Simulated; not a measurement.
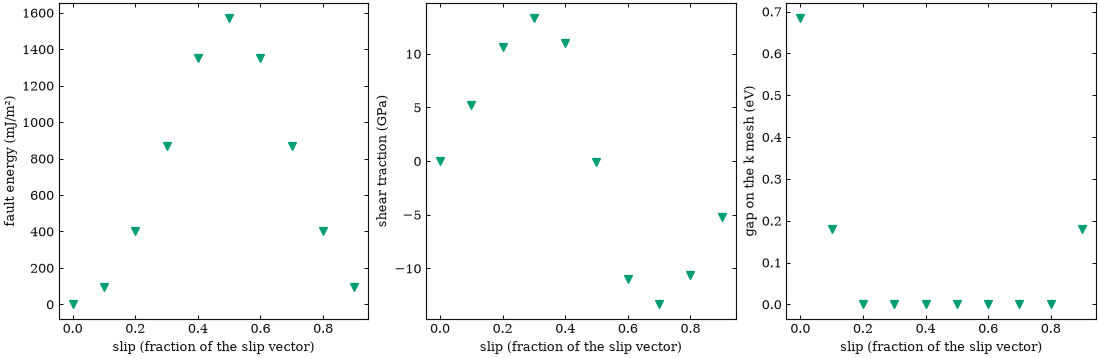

Plotted: fault energy, shear traction and gap on the k mesh against slip for Si, space group Fd-3m (No. 227).

Structure:
```yaml
crystal:
  lattice:
    - [2.71547, -2.71547, 0.00000]
    - [2.71547, 0.00000, -2.71547]
    - [5.43094, 5.43094, 5.43094]
  atoms:
    - { symbol: Si, position: [0.66667, 0.66667, 0.54163] }
    - { symbol: Si, position: [0.00000, 0.00000, 0.20830] }
    - { symbol: Si, position: [0.33333, 0.33333, 0.87497] }
    - { symbol: Si, position: [0.66667, 0.66667, 0.79163] }
    - { symbol: Si, position: [0.00000, 0.00000, 0.45830] }
    - { symbol: Si, position: [0.33333, 0.33333, 0.12497] }
```

Computed with an electronic-structure code: rigid slide of a crystal across a plane by tilting cell vector c, one fault a cell, unrelaxed, by plane-wave density functional theory with PAW datasets, free energies less that of the undisturbed cell; scalar-relativistic. Level: PBE, no spin polarisation.

- wave cutoff: 420 eV
- k mesh: 8×8×3
- occupations: Gaussian
- smearing width: 0.05 eV
- k shift: (0, 0, 0) (mesh steps)
- start: as given
- height of the cut: 0 (fraction of cell vector c)
- slip vector: (1, 0) (multiples of cell vectors a and b)

The points at slip 0.6, 0.7, 0.8 and 0.9 follow from computed ones by symmetry.

### How high is the barrier to slip, and is there a metastable fault?

The highest fault energy among the points, a lower bound to the barrier to rigid slip along this vector, is 1570 mJ/m² at slip 0.5; no local minimum, hence no metastable fault, shows among the points.

### How does the shear traction vary with slip?

It goes from 0.00 GPa at slip 0.0 to −5.19 GPa at 0.9, not monotonically, with a high of 13.35 GPa at 0.3 and a low of −13.35 GPa at 0.7.

### What happens to the gap?

It is closed at 7 of the 10 points and is largest, 0.685 eV, at 0.0.

### What does the calculation give for the spacing at cut?

2.35 Å.

Note: gap closes along the scan on a mesh chosen for the insulator; odd k mesh can miss points on the zone edge; reference crystal is not relaxed.

Run times: 6 of the runs behind this (PBE single point; inputs of 6 atoms) took 2 to 4.4 s of wall time each (median 4 s), on 2 threads of Arm Neoverse V2 or Intel Xeon Platinum 8488C (Sapphire Rapids). Launch command: `dft run input.yaml --threads 2 --pin off --max-ram 5120MiB --backend cpu --events-out ev --progress --plain --runs-dir out`. The hosts were shared, so the times are rough. The program was a development build.
